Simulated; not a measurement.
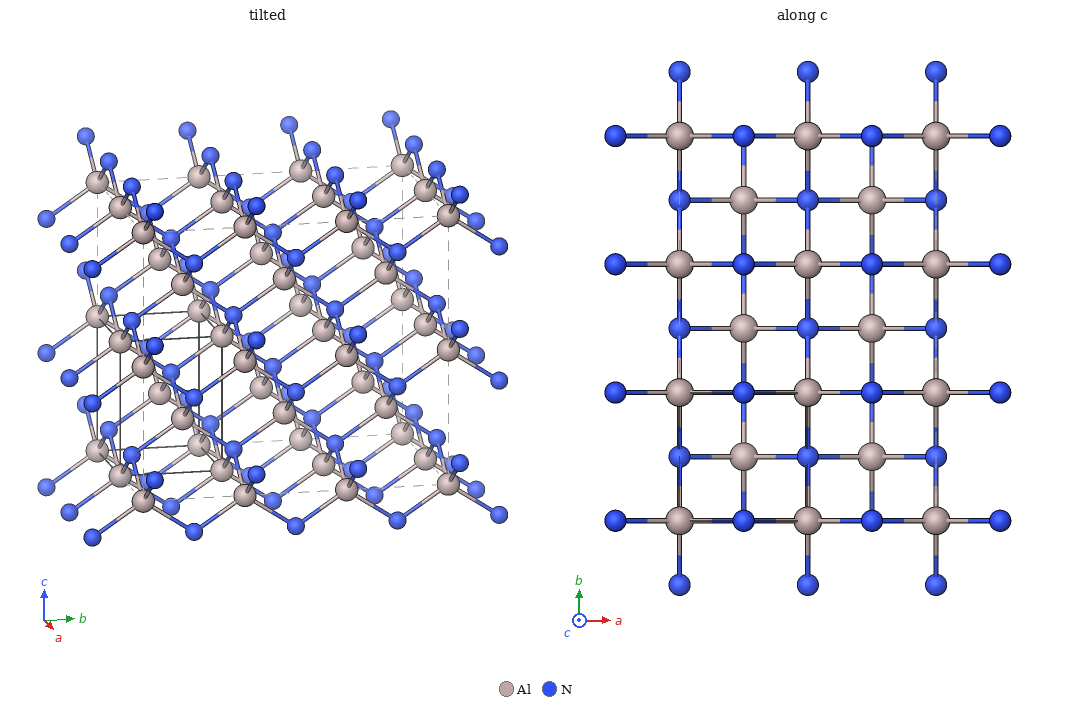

A ball-and-stick picture of a crystal structure, seen slightly off an axis and along the c axis. A block of 2×3×2 cells is shown, with one conventional unit cell in solid outline. Some atoms of the next cells are drawn as well.

AlN, space group I-4m2 (No. 119), a = 3.17 Å, b = 3.17 Å, c = 4.21 Å, α = 90.00°, β = 90.00°, γ = 90.00°.

Method used: unnamed code, DFT PBE, scalar-relativistic, plane waves, PAW. It ran with an energy cutoff of 420 eV, k-points about 0.25 Å⁻¹ apart, Gaussian smearing of 0.02 eV, no spin polarisation.

Is it conducting or gapped at this level?

An insulator at this level, with a gap of 3.01 eV.

Give the pressure and its sign.

The computed pressure is 2.2 GPa (compressed: it would expand). The stress isn't hydrostatic: its largest component is 6.7 GPa in size.

The cell started as a structure listed in the Materials Project. Later steps of the study changed the cell or its atoms. An electronic-structure calculation with the program was run on it.

The run behind this (4 atoms in its input) took 4.5 s of wall time on one thread of Intel Xeon Platinum 8488C (Sapphire Rapids), with a peak memory of 0.38 GiB. The host was shared, so the time is rough. The program was a development build.
